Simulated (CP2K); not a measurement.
# A series of single points on Rh

System: Rh (P6₃/mmc, 2 atoms in the cell).
Method: Kohn-Sham DFT of a periodic cell, PBEsol, GTH-PBE with UZH-TZVP basis, no spin polarisation (CP2K 2026.2).

The 6 runs differ only in the geometry, by an even scaling of the cell at fixed fractional positions. The structure derives from a Materials Project entry.

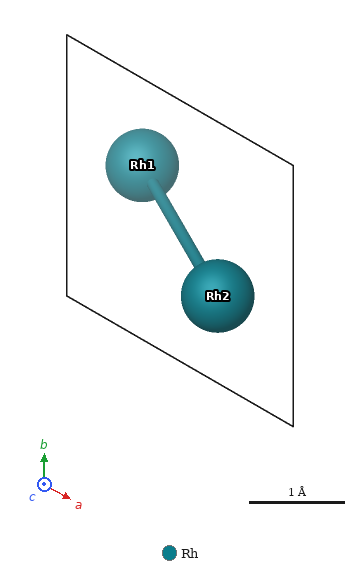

Figure 1. The structure of run 4 (ball-and-stick view of the cell of the calculation, along the c axis; atoms are numbered from 1 in the order of the input). An atom can appear more than once, as a periodic image.

### Input of run 4
```
&GLOBAL
  PROJECT rh_eos
  RUN_TYPE ENERGY_FORCE
  PRINT_LEVEL LOW
&END GLOBAL
&FORCE_EVAL
  METHOD QS
  STRESS_TENSOR ANALYTICAL
  &DFT
    BASIS_SET_FILE_NAME BASIS_MOLOPT_UZH
    POTENTIAL_FILE_NAME POTENTIAL_UZH
    WFN_RESTART_FILE_NAME previous-RESTART.kp
    &MGRID
      CUTOFF 450
      REL_CUTOFF 60
      NGRIDS 4
    &END MGRID
    &QS
      METHOD GPW
      EPS_DEFAULT 1.0E-10
    &END QS
    &KPOINTS
      SCHEME MONKHORST-PACK 11 11 6
      GAMMA_CENTERED T
      SYMMETRY T
      SYMMETRY_BACKEND SPGLIB
    &END KPOINTS
    &SCF
      SCF_GUESS RESTART
      EPS_SCF 1.0E-6
      MAX_SCF 100
      ADDED_MOS 16
      CHOLESKY OFF
      EPS_EIGVAL 1.0E-7
      &DIAGONALIZATION ON
        ALGORITHM STANDARD
      &END DIAGONALIZATION
      &MIXING ON
        METHOD BROYDEN_MIXING
        ALPHA 0.4
        BETA 1.5
        NBUFFER 8
      &END MIXING
      &SMEAR ON
        METHOD FERMI_DIRAC
        ELECTRONIC_TEMPERATURE [K] 580.226
      &END SMEAR
    &END SCF
    &XC
      &XC_FUNCTIONAL
        &GGA_X_PBE_SOL
        &END GGA_X_PBE_SOL
        &GGA_C_PBE_SOL
        &END GGA_C_PBE_SOL
      &END XC_FUNCTIONAL
    &END XC
    &PRINT
      &KPOINTS ON
      &END KPOINTS
      &MULLIKEN ON
      &END MULLIKEN
      &MO ON
        ENERGIES T
        OCCUPATION_NUMBERS T
        &EACH
          QS_SCF 0
        &END EACH
        ADD_LAST NUMERIC
      &END MO
    &END PRINT
  &END DFT
  &SUBSYS
    &CELL
      A 2.7490655232 0.0000000000 0.0000000000
      B -1.3745327616 2.3807605798 0.0000000000
      C 0.0000000000 0.0000000000 4.4578175964
      PERIODIC XYZ
    &END CELL
    &COORD
      SCALED
      Rh  0.3333333333 0.6666666667 0.2500000000
      Rh  0.6666666667 0.3333333333 0.7500000000
    &END COORD
    &KIND Rh
      BASIS_SET TZVP-MOLOPT-PBE-GTH-q17
      POTENTIAL GTH-PBE-q17
    &END KIND
    &PRINT
      &ATOMIC_COORDINATES ON
      &END ATOMIC_COORDINATES
      &CELL ON
      &END CELL
    &END PRINT
  &END SUBSYS
  &PRINT
    &FORCES ON
    &END FORCES
    &STRESS_TENSOR ON
    &END STRESS_TENSOR
  &END PRINT
&END FORCE_EVAL
```

Command:
```bash
OMP_NUM_THREADS=1 cp2k.psmp -i rh_eos.inp -o rh_eos.out
```

Lattice vectors (Å) and fractional positions of run 4:
```
   2.749066    0.000000    0.000000
  -1.374533    2.380761    0.000000
   0.000000    0.000000    4.457818
Rh  0.333333  0.666667  0.250000
Rh  0.666667  0.333333  0.750000
```

Run 5 differs from it as follows:
```diff
-      A 2.7490655232 0.0000000000 0.0000000000
-      B -1.3745327616 2.3807605798 0.0000000000
-      C 0.0000000000 0.0000000000 4.4578175964
+      A 2.7669170982 0.0000000000 0.0000000000
+      B -1.3834585491 2.3962204973 0.0000000000
+      C 0.0000000000 0.0000000000 4.4867652751
```

### Results, with one run withheld

```tsv
run	volume per atom (Å³)	free energy per atom, from the lowest run given (meV)	pressure (GPa)
1	13.444	3.74	5.40
2	13.730	0.00	−1.07
3	14.016	7.10	−6.76
4	14.588	48.74	−16.15
5	14.874	?	?
6	15.160	119.87	−23.36
```

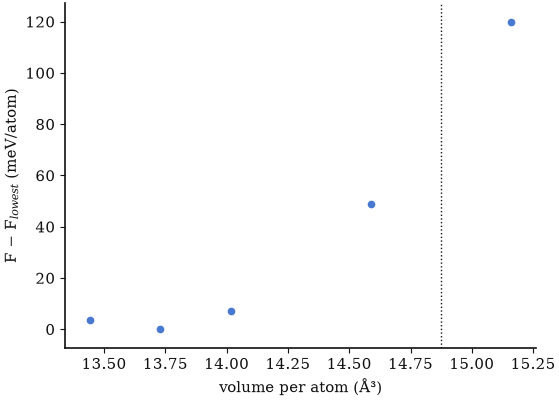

Figure 2. Free energy per atom of the runs given; the dotted line marks run 5.

Estimate the energy of run 5 from the others.

A cubic polynomial in V^(−2/3) (the Birch–Murnaghan form), fitted to the 5 runs given, misses them by under 0.01 meV per atom. With x = V^(−2/3) − 0.17081 Å⁻², it reads F = 14.682 − 7343.3 x + 8.9492e+05 x² + 3.1663e+06 x³ (meV per atom). At run 5 it gives 81.09 meV per atom, and the run itself gives 81.09. The slope of the fit gives a pressure −dF/dV of −20.00 GPa there, and the run prints −20.00 GPa. The fit has its minimum at 13.680 Å³ per atom, where V d²F/dV² gives 297 GPa. Cell shape and fractional positions are held, so this is the stiffness under even scaling; the relaxed bulk modulus wasn't computed.

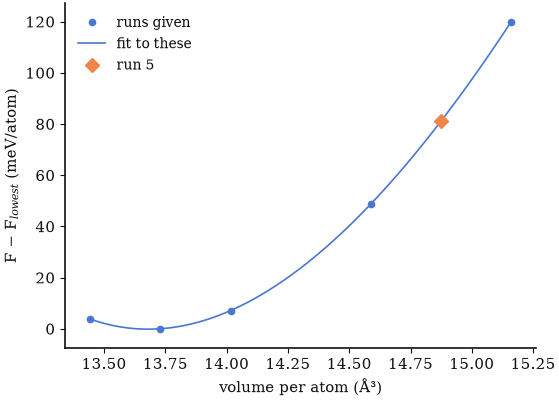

Figure 3. The fit and the withheld run.

### Some lines of the output (run 5)
```
[...]
 CELL| Volume [angstrom^3]:                                            29.747897
 CELL_REF| Volume [angstrom^3]:                                        29.747897
                        Smear method:                                FERMI_DIRAC
  Step     Update method      Time    Convergence         Total energy    Change
  Fermi energy:                                                 0.58434681925926
  Total energy:                                              -218.85082406830543
  Total energy (extrapolated to T->0):                       -218.85024139619750
 MO| E(Fermi):            0.584347 a.u.         15.900886 eV
```

Cost: 6 timed runs behind this (PBEsol single point; inputs of 2 atoms) took 3.3 to 4.1 min of wall time each (median 3.6 min), on one thread of Intel Xeon Platinum 8259CL (Skylake/Cascade Lake). The hosts were shared with other jobs, which can slow a run.
